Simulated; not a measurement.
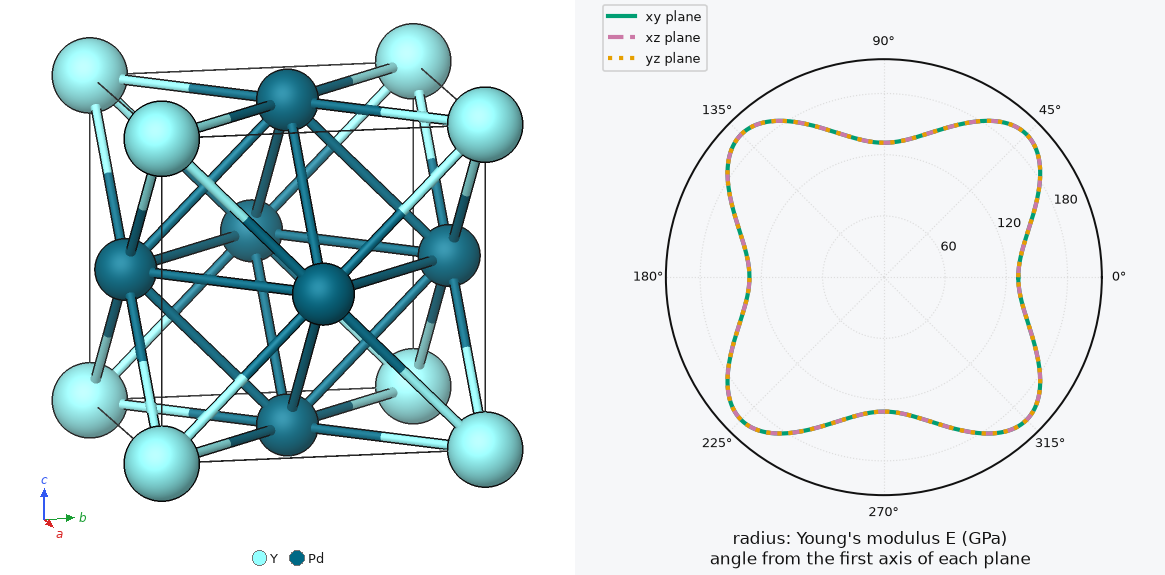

The figure shows the Young's modulus as a function of direction in the xy, xz and yz planes for YPd₃, space group Pm-3m (No. 221). The cell is drawn beside the plot.

Structure:
```xyz
4
Lattice="4.0071 0.0000 0.0000 0.0000 4.0071 0.0000 0.0000 0.0000 4.0071" Properties=species:S:1:pos:R:3 pbc="T T T"
Y     0.0000    0.0000    0.0000
Pd    0.0000    2.0035    2.0035
Pd    2.0035    0.0000    2.0035
Pd    2.0035    2.0035    0.0000
```

How it was computed, with an electronic-structure code: elastic stress-strain coefficients at zero temperature from small strains of the given cell, Voigt order xx yy zz yz xz xy, Cartesian axes of the cell vectors; plane waves with PAW datasets, Γ-centred k mesh. Level: PBEsol, no spin polarisation.

- wave cutoff: 420 eV
- k mesh: 10×10×10
- occupations: Fermi–Dirac
- smearing width: 0.15 eV
- ions: relaxed
- strain amplitude: 0.005

This calculation gives: bulk modulus 175.2 GPa, shear modulus 71.3 GPa, least Young's modulus over all directions 131.7 GPa and largest 237.5 GPa.

Now the cell is expanded by 2.4 % in volume, to 16.48 Å³/atom. What happens?

The bulk modulus falls from 175.2 to 156.2 GPa (−11 %), the shear modulus falls from 71.3 to 65.6 GPa (−8.0 %), the least Young's modulus over all directions falls from 131.7 to 122.8 GPa (−6.8 %) and the largest falls from 237.5 to 215.0 GPa (−9.5 %). The shift of the bulk modulus amounts to a pressure derivative K′ = −d ln K/d ln V of 4.75.

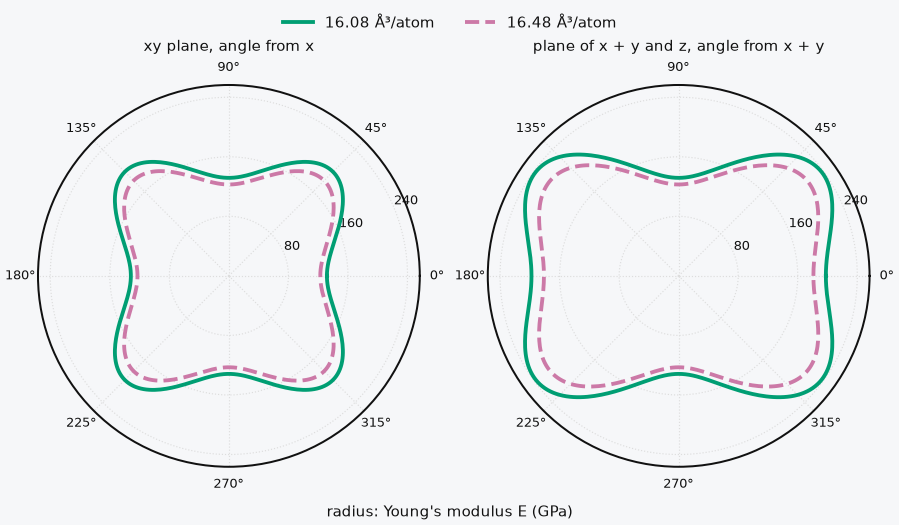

The two results together.

For both, limits of the calculation: metal sensitive to the k mesh.

Timing: of two timed runs behind this (PBEsol elastic-constant; inputs of 4 atoms), the shorter needed 1.8 min of wall time and the longer 1.9 min, on one thread of Arm Neoverse V1. Launch command: `dft run input.yaml --threads 1 --pin off --max-ram 3072MiB --backend cpu --events-out ev --progress --plain --runs-dir out`. The hosts were shared with other jobs. The program was a development build.
